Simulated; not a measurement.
O

The calculation's input:

```
crystal:
  lattice:
    - [2.8514028533, -1.66241594, 0.0]
    - [2.8514028533, 1.66241594, 0.0]
    - [-2.3944914034, 0.0, 3.6470501824]
  atoms:
    - { symbol: O, position: [0.97454617, 0.97454617, 0.84442598] }
    - { symbol: O, position: [0.02545383, 0.02545383, 0.15557402] }
hamiltonian:
  xc: pbesol
  pseudopotentials: { kind: paw }
kpoints:
  mp_grid: { grid: [10, 10, 7] }
scf:
  occupations: { method: fermi_dirac, width: 0.05 }
output:
  forces: true
  stress: true
  eigenvalues: true
  write_density: true
  write_potential: true
  elf: true
  volumetric_format: npy
relax:
  f_tol: 0.01
  max_steps: 40
  cell: { stress_tol: 0.05, p_target: 5.0 }
```

Launched as:

```sh
dft run input.yaml --threads 2 --pin off --max-ram 5632MiB --backend cpu --events-out ev --progress --plain --runs-dir out
```

Below, planes, directions and counts refer to the standardised cell (a = 2.40 Å, b = 2.40 Å, c = 11.03 Å, α = 89.84°, β = 90.16°, γ = 120.00°).

The fields are those of the run's last geometry, not of the input's.

Space group C2/m; a cell that goes back to a database of computed crystals (as listed there, or changed since), not necessarily the ambient phase; computed pressure about 5 GPa in this cell.

The calculation used an electronic-structure code, Kohn-Sham DFT of a periodic cell, PBEsol, built-in PAW.

What will maps of the valence pseudo-density and electron localisation function show?

Answer. O–O (1.20 Å): ρ is about 3.7 e/Å³ halfway; the ELF peaks at about 0.75 between the atoms.

Does the calculation make it a metal, or give it a gap?

Answer. It is gapless in this calculation (a metal or semimetal).

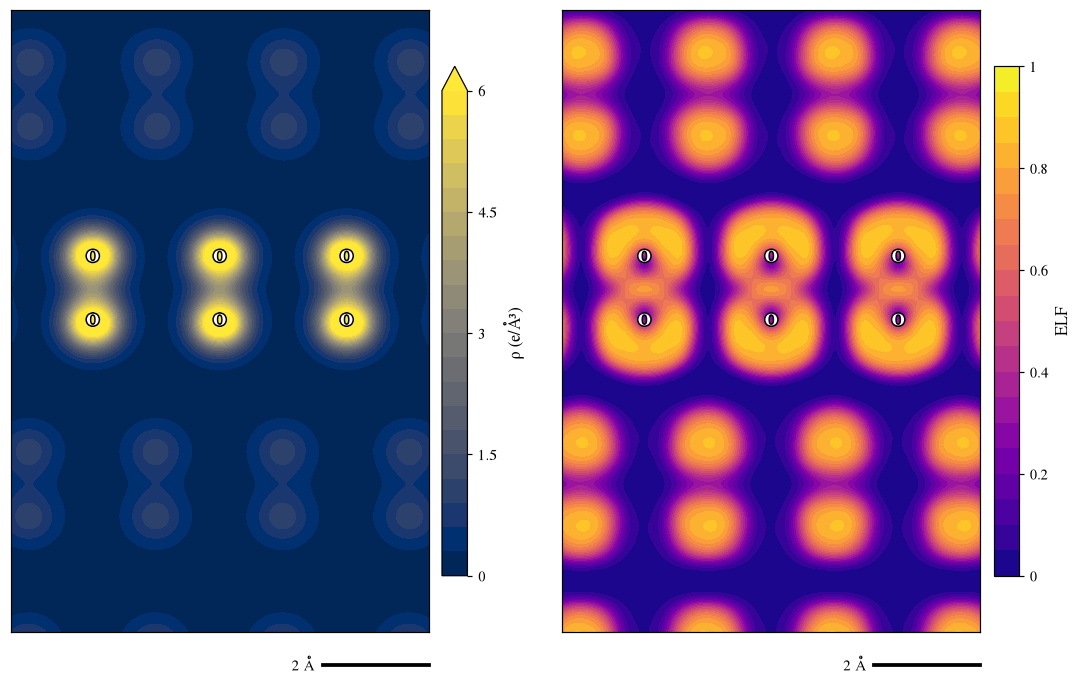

Computed valence pseudo-density and electron localisation function on the (100) plane of the standardised cell, in this order. Atoms just off the plane (O, 0.7 Å away) can leave unmarked features too.

Core electrons are frozen (PAW), and the valence fields are smoothed inside the atomic spheres.

The PBEsol cell relaxation behind this (2 atoms in its input) needed 19 s of wall time on 2 threads of Intel Xeon 6975P-C (Granite Rapids), with a peak memory of 0.43 GiB. The host was shared, so the time is rough. The program was a development build.
